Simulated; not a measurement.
System: MgO, space group P6_3/mmc (No. 194).

Input of the run:
```
crystal:
  lattice:
    - [3.362991313, 0.0, 0.0]
    - [-1.6814956565, 2.9124359098, 0.0]
    - [0.0, 0.0, 4.0540516517]
  atoms:
    - { symbol: Mg, position: [0.6666666667, 0.3333333333, 0.75] }
    - { symbol: Mg, position: [0.3333333333, 0.6666666667, 0.25] }
    - { symbol: O, position: [0.6666666667, 0.3333333333, 0.25] }
    - { symbol: O, position: [0.3333333333, 0.6666666667, 0.75] }
basis:
  ecutwfc: 420
kpoints:
  mp_grid: { grid: [12, 12, 6] }
hamiltonian:
  xc: pbesol
scf:
  occupations: { method: fixed }
output:
  eigenvalues: true
phonons:
  method: dfpt
  dielectric: true
  rigid_motions: translations
  eigenvectors: true
```

Command:
```bash
dft run input.yaml --threads 1 --pin off --max-ram 3072MiB --backend cpu --events-out ev --progress --plain --runs-dir out
```

Method: infrared-active and silent optical phonons at the zone centre of an insulator with atoms at rest in the given cell, intensity summed over the level, zero macroscopic field, imaginary frequencies are negative; PAW. Level: PBEsol, no spin polarisation.

wave cutoff 420 eV; k mesh 12×12×6; occupations fixed; pressure 18 GPa.

Describe the result: the infrared spectrum of the zone-centre phonons.

The strongest infrared line is at 591.6 cm⁻¹, followed by 467.5 (64 % of it).

```
frequency (cm⁻¹)  degeneracy  infrared ((D/Å)²/amu)
           300.8           2                      0
           446.3           1                      0
           467.5           1                   18.5
           591.6           2                     29
           608.1           2                      0
           621.4           1                      0
```

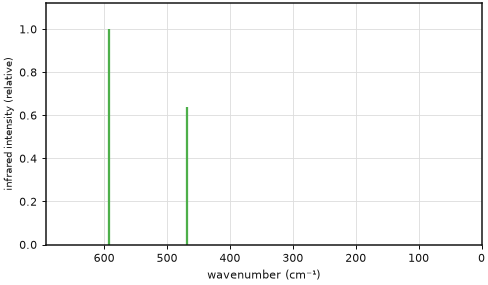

The spectrum is scaled to its strongest line. These are zero-field (TO) frequencies; inactive modes don't show.

The PBEsol phonon run behind this needed 3.5 min (wall time) on one thread of Arm Neoverse V1, with a peak memory of 1.1 GiB. The host was shared with other jobs. The program was a development build.
